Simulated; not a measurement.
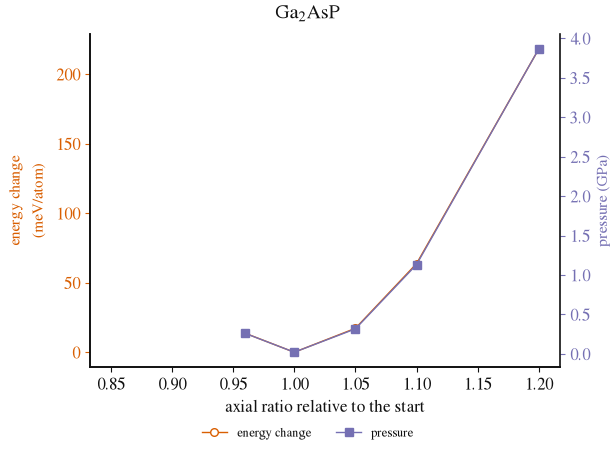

The plot gives the computed energy change and pressure against relative axial ratio for Ga₂AsP, space group R3m (No. 160).

The given structure:
```yaml
crystal:
  lattice:
    - [1.96511, 1.13456, 6.41726]
    - [-1.96511, 1.13456, 6.41726]
    - [0.00000, -2.26911, 6.41726]
  atoms:
    - { symbol: Ga, position: [0.99756, 0.99756, 0.99756] }
    - { symbol: Ga, position: [0.50249, 0.50249, 0.50249] }
    - { symbol: P, position: [0.62502, 0.62502, 0.62502] }
    - { symbol: As, position: [0.12493, 0.12493, 0.12493] }
```

Method: deformation of a crystal at fixed volume, lengths along the axis scaled against those across it, fractional coordinates fixed, by plane-wave density functional theory with PAW datasets, free energies less that of the undisturbed cell, pressure positive in compression; scalar-relativistic. Level: r2SCAN, no spin polarisation.

wave cutoff 500 eV; k mesh 12×12×12; occupations Gaussian; smearing width 0.05 eV; k shift (0, 0, 0) (mesh steps); start as given; path axial; axis direction (0, 0, 1) (Cartesian unit vector).

The points at relative axial ratio 0.85 and 0.92 are left out of the plot. What values does the calculation give there?

```csv
axial ratio relative to the start,energy change (meV/atom),pressure (GPa)
0.85,236,3.980
0.92,58,1.021
```

Limits of the calculation: gap closes along the scan on a mesh chosen for the insulator; reference crystal is not relaxed; the atomic fractions, and in a volume scan the shape, are frozen while scaling, which makes layered, chain and framework solids too stiff.

Run times: 7 of the runs behind this (r2SCAN single point; inputs of 4 atoms) took 39 to 60 s of wall time each (median 43 s), on one thread of Intel Xeon 6975P-C (Granite Rapids). Launch command: `dft run input.yaml --threads 1 --pin off --max-ram 2560MiB --backend cpu --events-out ev --progress --plain --runs-dir out`. The hosts were shared, so the times are rough. The program was a development build.
